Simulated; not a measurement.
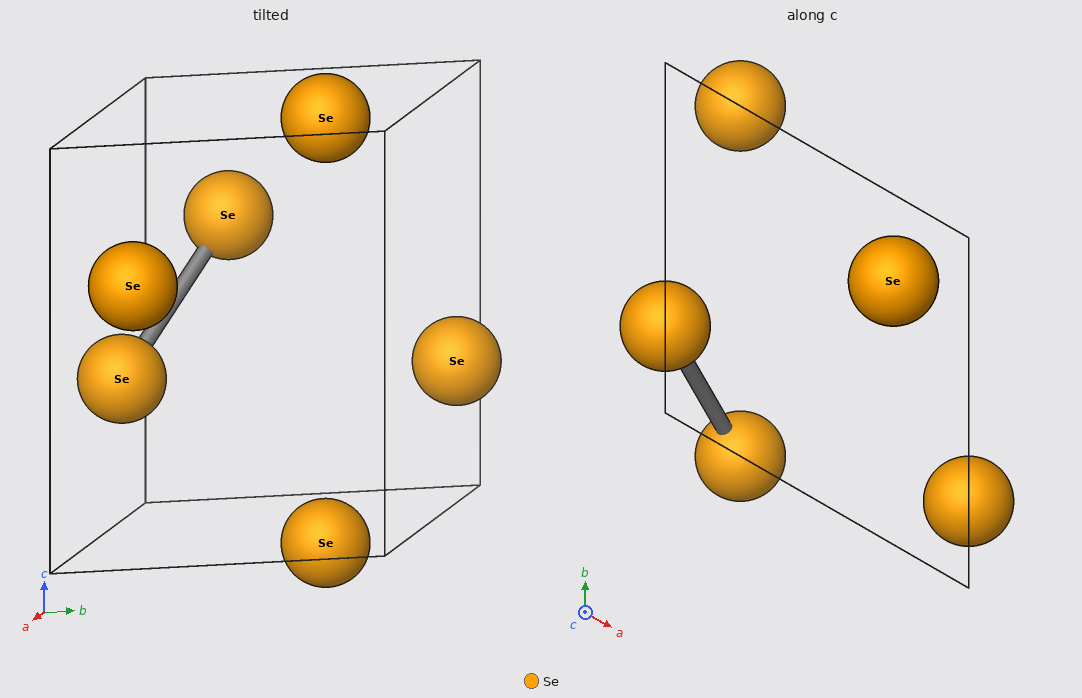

View slightly off an axis and along the c axis, drawn as a ball-and-stick model. The frame is the conventional unit cell; atoms at its boundary are shown with their periodic copies. Cell: a = 4.07 Å, b = 4.07 Å, c = 5.13 Å, α = 90.00°, β = 90.00°, γ = 120.00°.

The cell started as a structure as deposited in the Crystallography Open Database. Earlier steps of the study, as a rule a relaxation of our own, may have changed the cell and positions, so they can lie some per cent off the listed ones. The program was used for an electronic-structure calculation on it.

> Give a description of the structure.

The element is selenium. The structure has P3_121 (No. 152) symmetry and a primitive hexagonal lattice. The cell holds three atoms. About every Se there are two Se in a bent arrangement at about 2.4 Å. The bonds build Se chains along [001].

Computed with DFT LDA, scalar-relativistic, plane waves, PAW. Settings: a cutoff energy of 420 eV, a 12×12×8 grid in reciprocal space, Gaussian smearing of 0.02 eV, no spin polarisation.

> Is it conducting or gapped at this level?

A semiconductor at this level, with a gap of 0.38 eV, indirect.

> Is this an equilibrium geometry for the method given?

No. The largest force is 0.10 eV/Å, on Se. The pressure is -2.2 GPa, so the cell would contract.

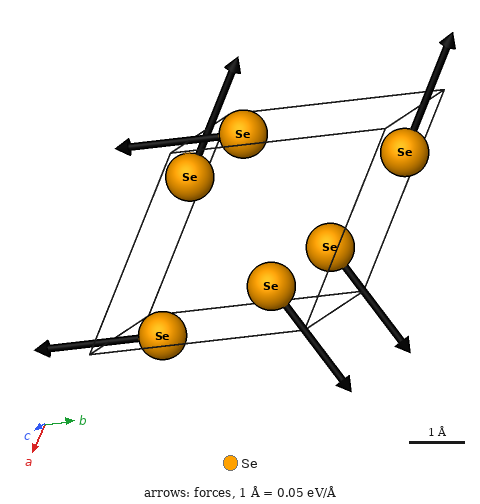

The forces as arrows. The run's cell of 3 atoms is drawn.

Cost: a run of the LDA single point behind this (3 atoms in its input) took 2.3 min (wall time) on one thread of AMD EPYC 7R43 (Zen 3). Launch command: `dft run input.yaml --threads 1 --pin off --max-ram 2560MiB --backend cpu --events-out ev --progress --plain --runs-dir out`. The host was shared, so the time is rough. The program was a development build.
